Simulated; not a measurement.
System PtS2 (space group P-3m1, No. 164); source of the atomic positions: a calculation's input that goes back to an entry of the Crystallography Open Database (an earlier step may have relaxed or displaced it).

Space group P-3m1 (No. 164). a = 3.553 Å, b = 3.553 Å, c = 5.123 Å, α = 90.00°, β = 90.00°, γ = 120.00°
```
atom  site  symmetry       x       y       z
  Pt    1a      -3m.  0.0000  0.0000  0.0000
   S    2d       3m.  0.3333  0.6667  0.2393
```

Describe how the polyhedra about Pt are linked (bonds: Pt–S below 2.7 Å).

Pt: PtS6 octahedron, sharing edges with six neighbours.

They form layers of edge-sharing octahedra parallel to (001).

Centre to centre across a shared edge: 3.55 Å.

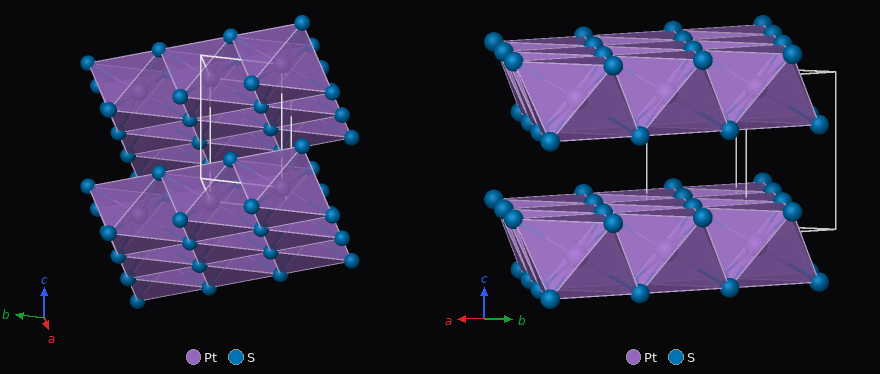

Polyhedra are drawn about Pt (bonds: Pt–S below 2.7 Å); other atoms are plain spheres. Two views of the same piece.

Time and hardware: the PBE single point behind this (3 atoms in its input) took 0.57 s (wall time) on 4 threads of Arm Neoverse V2, with a peak memory of 0.39 GiB. The host was shared with other jobs. The program was a development build.
